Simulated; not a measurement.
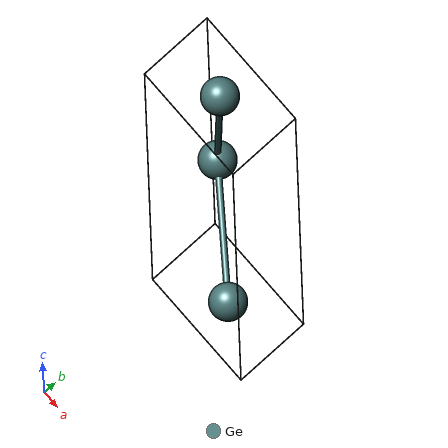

System: Ge, space group I4_1/amd (No. 141). The picture shows the cell.

Starting cell:
```yaml
crystal:
  lattice:
    - [-2.56301, 2.56301, 1.39666]
    - [2.56301, -2.56301, 1.39666]
    - [2.56301, 2.56301, -1.39666]
  atoms:
    - { symbol: Ge, position: [0.25000, 0.75000, 0.50000] }
    - { symbol: Ge, position: [0.50000, 0.50000, 0.00000] }
```

How it was computed, with an electronic-structure code: deformation of a crystal at fixed volume, lengths along the axis scaled against those across it, fractional coordinates fixed, by plane-wave density functional theory with PAW datasets, free energies less that of the undisturbed cell, pressure positive in compression; scalar-relativistic. Level: PBEsol, no spin polarisation.

| setting | value |
| --- | --- |
| wave cutoff | 420 eV |
| k mesh | 26×26×26 |
| occupations | Gaussian |
| smearing width | 0.15 eV |
| k shift | (0, 0, 0) (mesh steps) |
| start | relaxed |
| path | tetragonal |
| axis direction | (0, 0, 1) (Cartesian unit vector) |

Describe the result: the energy change and pressure against relative axial ratio. The relative axial ratio takes the values 0.80, 0.85, 0.92, 0.96, 1.00, 1.05, 1.10, 1.20, 1.30.

The energy change is 227 meV/atom at relative axial ratio 0.80 and 122 meV/atom at 1.30; the lowest computed point is at relative axial ratio 1.00 (0 meV/atom), and no other minimum shows. The pressure goes from 6.451 GPa at relative axial ratio 0.80 to 5.492 GPa at 1.30, not monotonically, with a low of 0.007 GPa at 1.00.

| axial ratio relative to the start | energy change (meV/atom) | pressure (GPa) |
| --- | --- | --- |
| 0.80 | 227 | 6.451 |
| 0.85 | 112 | 3.082 |
| 0.92 | 28 | 0.643 |
| 0.96 | 7 | 0.110 |
| 1.00 | 0 | 0.007 |
| 1.05 | 4 | 0.264 |
| 1.10 | 19 | 0.935 |
| 1.20 | 66 | 2.957 |
| 1.30 | 122 | 5.492 |

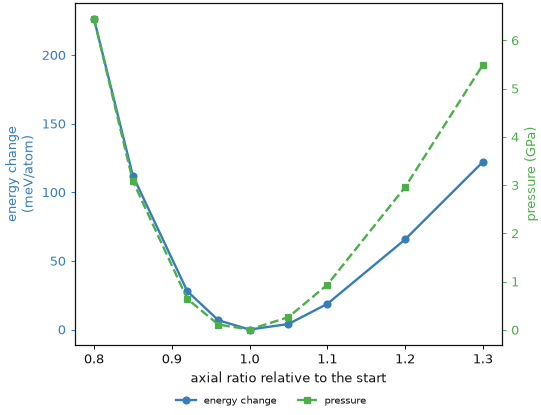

Keep in mind: the atomic fractions, and in a volume scan the shape, are frozen while scaling, which makes layered, chain and framework solids too stiff.

Timing: 9 of the runs behind this (PBEsol single point; inputs of 2 atoms) took 20 to 29 s of wall time each (median 22 s), on one thread of Intel Xeon 6975P-C (Granite Rapids). Launch command: `dft run input.yaml --threads 1 --pin off --max-ram 2560MiB --backend cpu --events-out ev --progress --plain --runs-dir out`. The hosts were shared, and the program was a development build.
